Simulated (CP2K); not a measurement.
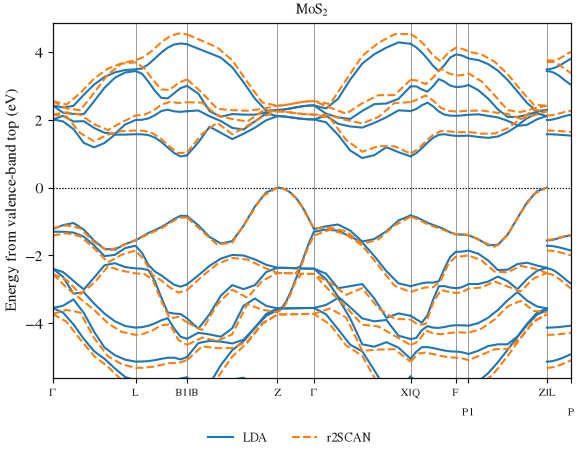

Band structures of MoS$_{2}$, space group R3m, 3 atoms in the primitive cell (a = 3.160 Å, c = 18.450 Å (hexagonal axes)), by two methods on the same cell. Each is counted from its own valence-band top.

Q: What changes from one method to the other?

A: LDA gives a gap of 0.87 eV along the path and r2SCAN gives a gap of 1.00 eV along the path.

Settings. LDA: GTH_POTENTIALS Mo GTH-PADE-q14, S GTH-PADE-q6; TZVP-MOLOPT-PBE-GTH basis, no spin polarisation, no spin-orbit coupling, 10×10×10 k mesh, Fermi-Dirac smearing of 0.05 eV (CP2K). r2SCAN: POTENTIAL_UZH Mo GTH-SCAN-q14, S GTH-SCAN-q6; TZVP-MOLOPT-SCAN-GTH basis, no spin polarisation, no spin-orbit coupling, 10×10×10 k mesh, Fermi-Dirac smearing of 0.026 eV (CP2K 2026.2).

In reduced coordinates of the cell that was run, L is (0.5, 0, 0), B1 is (0.5, 0.181, −0.181), B is (0.819, 0.5, 0.181), Z is (0.5, 0.5, 0.5), X is (0.341, 0, −0.341), Q is (0.659, 0.341, 0), F is (0.5, 0.5, 0), P1 is (0.659, 0.659, 0.181) and P is (0.819, 0.341, 0.341). The cell is at 6 GPa in r2SCAN and −1 GPa in LDA. The basis of atomic orbitals isn't converged, which shifts gaps and empty levels. Spin-orbit coupling is left out, which matters for Mo. LDA, GGA and most meta-GGA functionals understate gaps.

Wall times with 3 atoms in the input: LDA band structure, 98 s on one thread of Intel Xeon 6975P-C (Granite Rapids); r2SCAN band structure, 4.1 min on one thread of AMD EPYC 7R13 (Zen 3). Launch command: `OMP_NUM_THREADS=1 cp2k.psmp -i mos2_bands.inp -o mos2_bands.out`. The times give a sense of scale, and aren't a controlled comparison. The hosts were shared with other jobs, which can slow a run.
